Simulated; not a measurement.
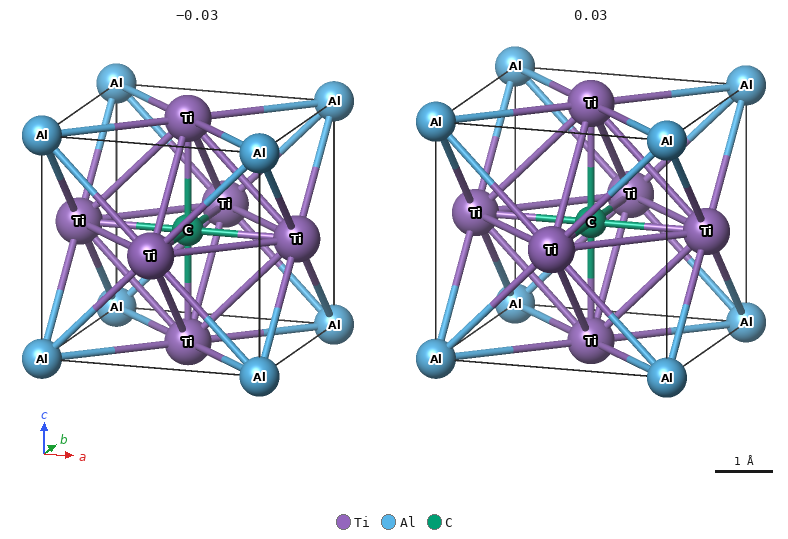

Crystalline Ti3AlC (set up in Pm-3m), under equal strain along all axes (cell held, atoms fixed by symmetry), with energies (extrapolated to zero smearing) counted from the relaxed crystal, which is the row at zero. The picture shows the first and the last member. A ball-and-stick model of the cell of the calculation, seen slightly off an axis.

Computed with an electronic-structure code: DFT PBE, scalar-relativistic, plane waves, PAW. Set-up: plane-wave cutoff 420 eV; k-point mesh 8 × 8 × 8; occupations gaussian; smearing width 0.1 eV; no spin polarisation.

```tsv
strain	energy (meV/atom)	a (Å)
−0.03	61.71	4.054
−0.02	26.55	4.095
−0.01	?	?
0.0	0.00	4.179
0.01	6.14	4.221
0.02	23.73	4.262
0.03	51.75	4.304
```

> One row is withheld. What does the calculation give there?

A parabola through three neighbouring rows (−0.03, −0.02, 0.0) gives, with Lagrange weights, (−0.3333)(61.71) + (1.0000)(26.55) + (0.3333)(0.00) = 5.98 meV/atom. The calculation gives 6.40 meV/atom (a = 4.137 Å). The estimate is 0.42 meV/atom too low. From the first member to the last: Ti–Ti 2.866 → 3.044 Å, Al–Ti 2.866 → 3.044 Å, C–Ti 2.027 → 2.152 Å.

The whole series:

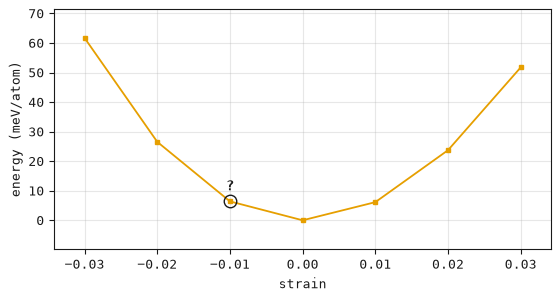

Timing: 7 of the runs behind this (PBE single point; inputs of 5 atoms) took 3.9 to 7.2 s of wall time each (median 4.8 s), on one thread of Intel Xeon at 2.7 GHz. Launch command: `dft run input.yaml --threads 1 --pin off --max-ram 2560MiB --backend cpu --events-out ev --progress --plain --runs-dir out`. The hosts were shared, and the program was a development build.
